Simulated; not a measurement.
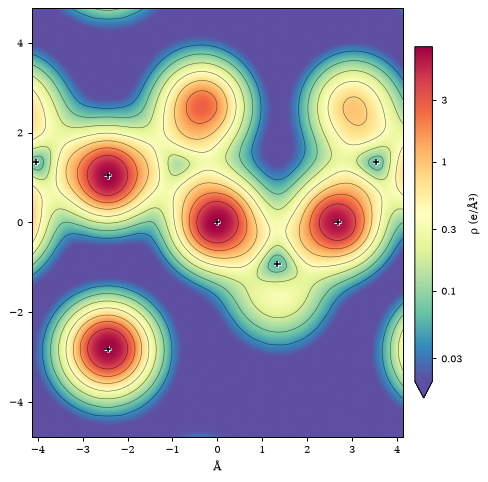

The valence pseudo-density on a plane through atoms (crosses mark nuclei in the plane).

All numbers below come from DFT PBE, scalar-relativistic, plane waves, PAW.

Candidates:
A. Zr8SeO15 (cell charge −1, with a compensating background) (cell with a defect), a = 7.23 Å, b = 7.23 Å, c = 7.37 Å, α = 119.18°, β = 119.18°, γ = 90.33°. The program warned that a starting moment wasn't kept; spin-polarised, but the moments vanished.
B. Al17TlN18 (cell charge −1, with a compensating background) (cell with a defect), a = 7.39 Å, b = 7.39 Å, c = 7.39 Å, α = 78.93°, β = 78.93°, γ = 78.93°. Spin-polarised.
C. Si12O23 (cell with a defect), a = 7.57 Å, b = 7.57 Å, c = 8.84 Å, α = 90.00°, β = 90.00°, γ = 95.14°. 

Question: Which candidate gave the map?

Answer: Candidate C: Si12O23 on the (100) plane of the calculation cell, which holds Si and O. Si–O (1.63 Å): ρ is about 1.2 e/Å³ halfway.

Time and hardware: 3 timed runs behind this (PBE relaxation; inputs of 24 to 36 atoms) needed 77 s to 2 min of wall time each, on 4 threads of various Arm Neoverse processors. The hosts were shared with other jobs. The program was a development build.
